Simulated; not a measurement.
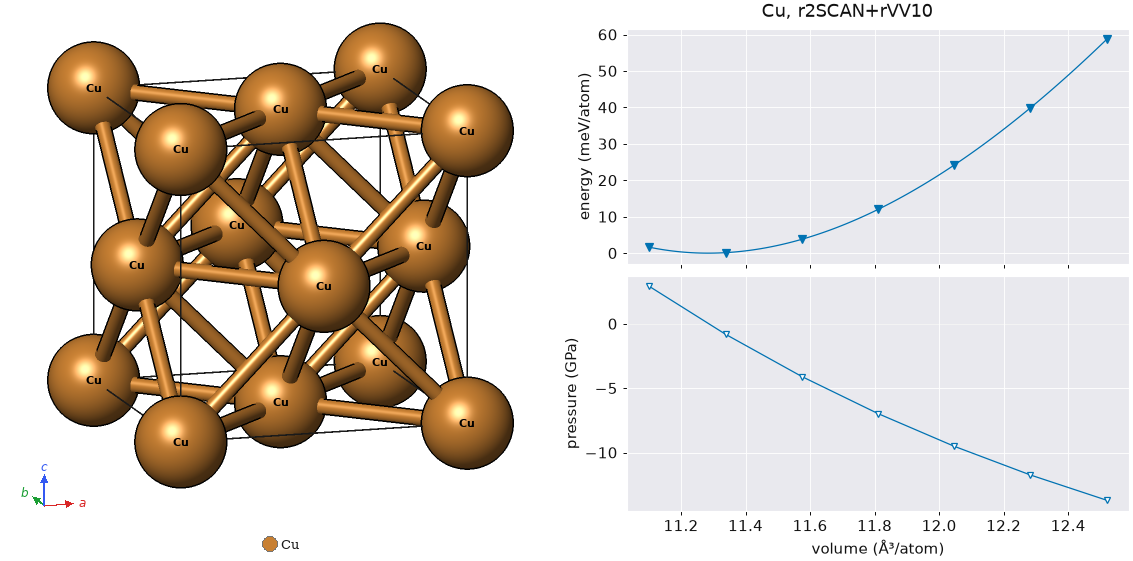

**Figure.** Energy and pressure against volume for Cu, space group Fm-3m (No. 225). The conventional cell is drawn beside the plot.

A third-order Birch–Murnaghan fit gives V0 = 11.28 Å³/atom, B0 = 172 GPa and B′ = 5.1. The energy is 1.63 meV/atom at volume 11.10 Å³/atom and 58.69 meV/atom at 12.52 Å³/atom; the lowest computed point is at volume 11.34 Å³/atom (0.13 meV/atom), and no other minimum shows. The pressure falls from 2.91 GPa at volume 11.10 Å³/atom to −13.70 GPa at 12.52 Å³/atom, and changes sign near 11.29 Å³/atom.

Calculation: plane-wave DFT, no spin polarisation; energies at scaled volumes of the given cell, shape and fractions fixed, counted from the fit's minimum, third-order Birch-Murnaghan fit. Level: r2SCAN with rVV10.

k mesh 13×13×13; occupations Fermi–Dirac; smearing width 0.05 eV; potentials built-in PAW; wave cutoff 500 eV; density cutoff 2500 eV.

Cell as given: a = 2.556 Å, b = 2.556 Å, c = 2.556 Å, α = 60.00°, β = 60.00°, γ = 60.00°; 1 atom.

Time and hardware: the run behind this took 14 s on 2 threads of Arm Neoverse V1. The host was shared with other jobs. The program was a development build.
